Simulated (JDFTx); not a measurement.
# A series of single points on CSO

System: CSO (R3m, 3 atoms in the cell).
Method: Kohn-Sham DFT of a periodic cell, PBEsol, PseudoDojo-SR-PBEsol-0.4.1-standard, no spin polarisation (JDFTx 1.7.0 (patched build)).

The 7 runs differ only in the geometry, by an even scaling of the cell at fixed fractional positions. The structure derives from a Materials Project entry.

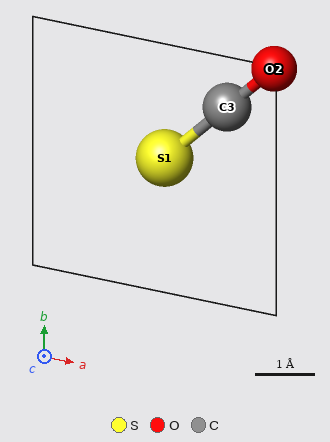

Figure 1. The structure of run 4 (ball-and-stick view of the cell of the calculation, along the c axis; atoms are numbered from 1 in the order of the input). An atom can appear more than once, as a periodic image.

## Input of run 4
```
lattice \
    6.2247371159    -6.2247371159     0.0000000000 \
    3.5938536494     3.5938536494    -7.1877072991 \
    3.8238978106     3.8238978106     3.8238978106
coords-type Lattice
ion S      0.5410040000     0.5410040000     0.5410040000 1
ion O      0.9914930000     0.9914930000     0.9914930000 1
ion C      0.7977030000     0.7977030000     0.7977030000 1

ion-species pseudo/S.upf
ion-species pseudo/O.upf
ion-species pseudo/C.upf
elec-cutoff 42 336
elec-ex-corr gga-PBEsol
kpoint-folding 7 7 7
elec-smearing Fermi 0.0018374661
elec-n-bands 14
electronic-SCF nIterations 100 energyDiffThreshold 1e-09
electronic-minimize nIterations 30 energyDiffThreshold 1e-7
forces-output-coords Cartesian

dump-name run.$VAR
dump End Ecomponents EigStats BandEigs Kpoints Forces Stress
```

Command:
```bash
jdftx -c 1 -i CSO.in -o CSO.out
```

Lattice vectors (Å) and fractional positions of run 4:
```
   3.293989    1.901785    2.023520
  -3.293989    1.901785    2.023520
   0.000000   -3.803571    2.023520
S   0.541004  0.541004  0.541004
O   0.991493  0.991493  0.991493
C   0.797703  0.797703  0.797703
```

Run 3 differs from it as follows:
```diff
-    6.2247371159    -6.2247371159     0.0000000000 \
-    3.5938536494     3.5938536494    -7.1877072991 \
-    3.8238978106     3.8238978106     3.8238978106
+    6.1829590980    -6.1829590980     0.0000000000 \
+    3.5697330996     3.5697330996    -7.1394661991 \
+    3.7982332937     3.7982332937     3.7982332937
```

## Results, with one run withheld

```tsv
run	volume per atom (Å³)	free energy per atom, from the lowest run given (meV)	pressure (GPa)	gap on the mesh (eV)
1	23.831	12.75	3.58	5.04
2	24.338	3.89	2.00	5.00
3	24.845	?	?	?
4	25.353	0.00	−0.73	4.90
5	25.860	4.12	−1.90	4.85
6	26.367	11.80	−2.97	4.81
7	26.874	22.68	−3.94	4.76
```

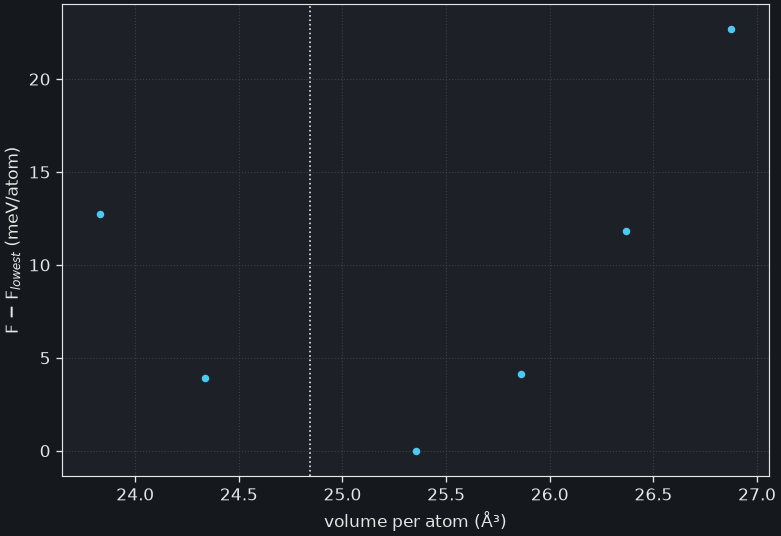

Figure 2. Free energy per atom of the runs given; the dotted line marks run 3.

Estimate the energy of run 3 from the others.

A cubic polynomial in V^(−2/3) (the Birch–Murnaghan form), fitted to the 6 runs given, misses them by under 0.01 meV per atom. With x = V^(−2/3) − 0.11573 Å⁻², it reads F = 0.22228 − 1684.4 x + 8.341e+05 x² − 5.4563e+05 x³ (meV per atom). At run 3 it gives −0.21 meV per atom, and the run itself gives −0.21. The slope of the fit gives a pressure −dF/dV of 0.59 GPa there, and the run prints 0.57 GPa. The fit has its minimum at 25.071 Å³ per atom, where V d²F/dV² gives 64.4 GPa. Cell shape and fractional positions are held, so this is the stiffness under even scaling; the relaxed bulk modulus wasn't computed and can be far lower in a crystal of layers, chains or molecules like this one. The gap on the mesh goes, without turning, from 5.04 eV in run 1 to 4.76 eV in run 7; run 3 has 4.95 eV. These are gaps of this functional on this mesh, which can miss the band edges; they aren't the measured gap.

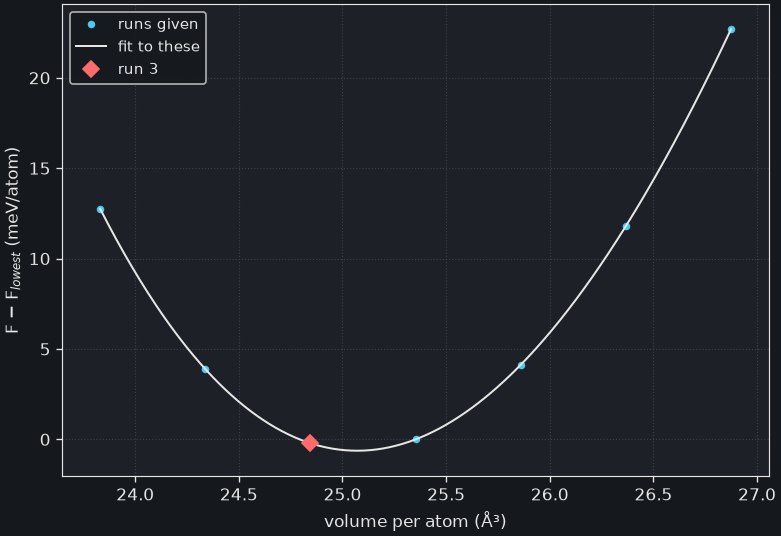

Figure 3. The fit and the withheld run.

## Some lines of the output (run 3)
```
[...]
unit cell volume = 502.997
     Etot =      -31.9277325637435609
        F =      -31.9277325637435609
	HOMO-LUMO gap: +0.181889
	Optical gap  : +0.186919 at state 9 ( [ +0.000000 +0.142857 -0.142857 ] spin 0 )
```

Time and hardware: 7 timed runs behind this (PBEsol equation of state; inputs of 3 atoms) needed 3.4 to 4 min of wall time each (median 3.5 min), on one thread of Arm Neoverse V2. The hosts were shared with other jobs, which can slow a run.
